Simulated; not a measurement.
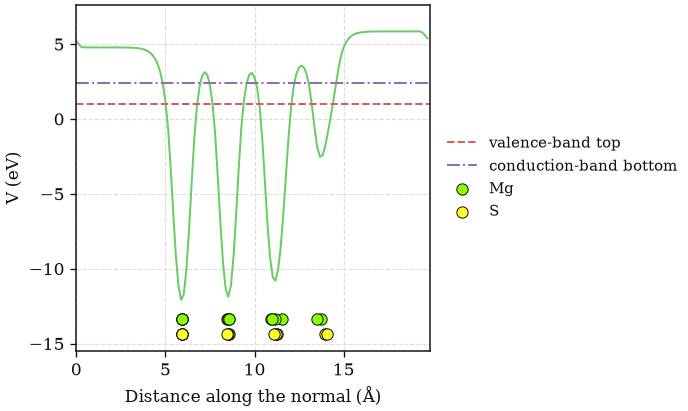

Plane-averaged electrostatic potential energy of an electron across the slab; circles at the bottom mark the heights of the atoms (positions after relaxation).

System: MgS (slab), 28 atoms in the cell.

DFT PBE, scalar-relativistic, plane waves, PAW, no spin polarisation, 2×6×1 k mesh, 420 eV cutoff.

What are the ionisation potential and the electron affinity of the slab?

From the vacuum level at the right face the ionisation potential is 4.83 eV and the electron affinity 3.47 eV; at the left face they are 3.76 and 2.40 eV. The slab's gap, their difference before rounding, is 1.36 eV.

How thick are slab and vacuum?

The outermost atoms are 8.1 Å apart, which leaves 11.7 Å of vacuum in a cell 19.8 Å high.

Timing: the PBE relaxation behind this (28 atoms in its input) took 5 min of wall time on 4 threads of Intel Xeon Platinum 8259CL (Skylake/Cascade Lake), with a peak memory of 3.2 GiB. The host was shared, and the program was a development build.
